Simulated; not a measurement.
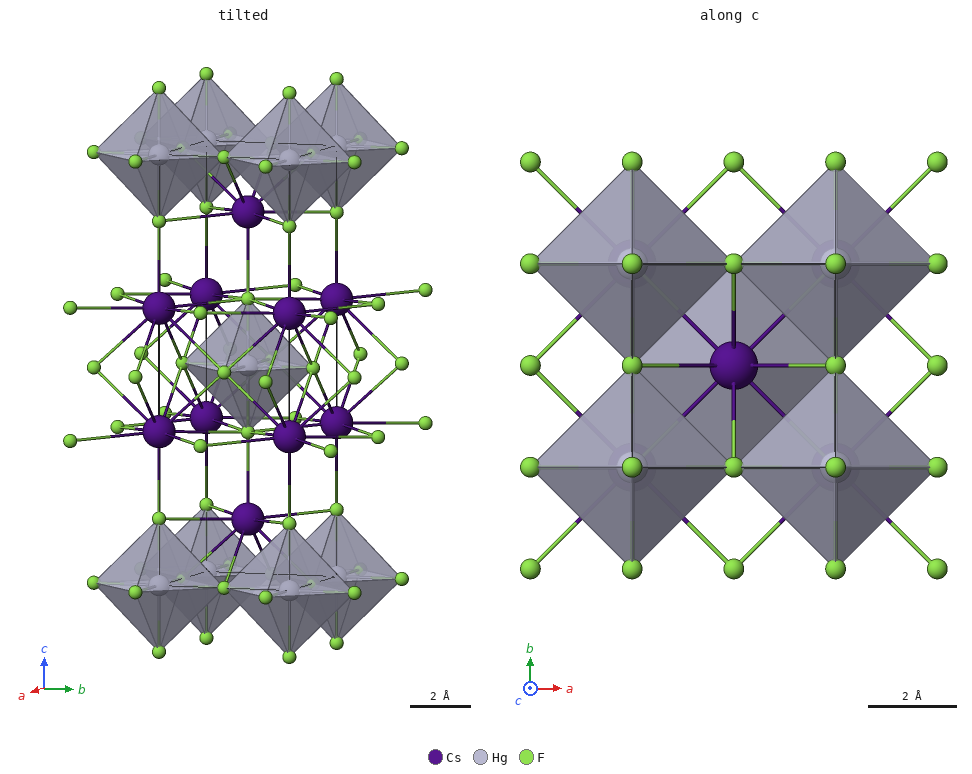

The figure gives a polyhedral picture of the atoms, viewed slightly off an axis and along the c axis. The box is the conventional unit cell; atoms on or close to its faces, edges and corners are drawn wherever they repeat. Some neighbours outside the box are added.

Cs$_{2}$HgF$_{4}$, K₂NiF₄ type, space group I4/mmm (No. 139), a = 4.644 Å, b = 4.644 Å, c = 14.509 Å, α = 90.00°, β = 90.00°, γ = 90.00°. The cell started as a structure listed in the Materials Project. Earlier steps of the study, as a rule a relaxation of our own, may have changed the cell and positions, so they can lie some per cent off the listed ones. The program was used for an electronic-structure calculation on it.

This one geometry was computed with an electronic-structure code (DFT, plane waves, PAW) at five levels of theory: PBE, r2SCAN, PBE0, PBE with spin-orbit coupling and HSE06. It was relaxed beforehand with r2SCAN.

Which level gives the highest pressure at this volume, and what does that say about its equilibrium volume?

Highest: PBE (2.2 GPa) and PBE with spin-orbit coupling (2.2 GPa), which points to the largest equilibrium volume. Lowest, with the smallest volume: r2SCAN (0.0 GPa). Levels within 0.5 GPa of each other can't be told apart.

How does the band gap change with the level of theory?

PBE with spin-orbit coupling: a gap of 1.95 eV, indirect; PBE: a gap of 2.06 eV, indirect; r2SCAN: a gap of 2.59 eV, indirect; HSE06: a gap of 3.79 eV, indirect; PBE0: a gap of 4.54 eV, indirect.

Collect the results in a table.

| level | cutoff (eV) | k-mesh of the run's cell | gap (eV) | pressure (GPa) |
| --- | --- | --- | --- | --- |
| PBE | 420 | 8×8×8 | 2.06 | 2.2 |
| r2SCAN | 500 | 8×8×8 | 2.59 | 0.0 |
| PBE0 | 420 | 4×4×4 | 4.54 | 0.7 |
| PBE with spin-orbit coupling | 420 | 8×8×8 | 1.95 | 2.2 |
| HSE06 | 420 | 4×4×4 | 3.79 | 0.7 |

Gaps are taken on the k-mesh, the band path or extra points of each run.

Time and hardware: 5 timed runs behind this (inputs of 7 atoms) needed 11 s to 2.9 min of wall time each (median 68 s), on 4 threads of Arm Neoverse V1. Of these: PBE band structure, 11 s; r2SCAN single point, 16 s; PBE0 single point, 2.9 min; HSE06 single point, 2.9 min. Launch command: `dft run input.yaml --threads 4 --pin off --max-ram 5529MiB --backend cpu --events-out ev --progress --plain --runs-dir out`. The times give a sense of scale, and aren't a controlled comparison. The hosts were shared with other jobs. The program was a development build.
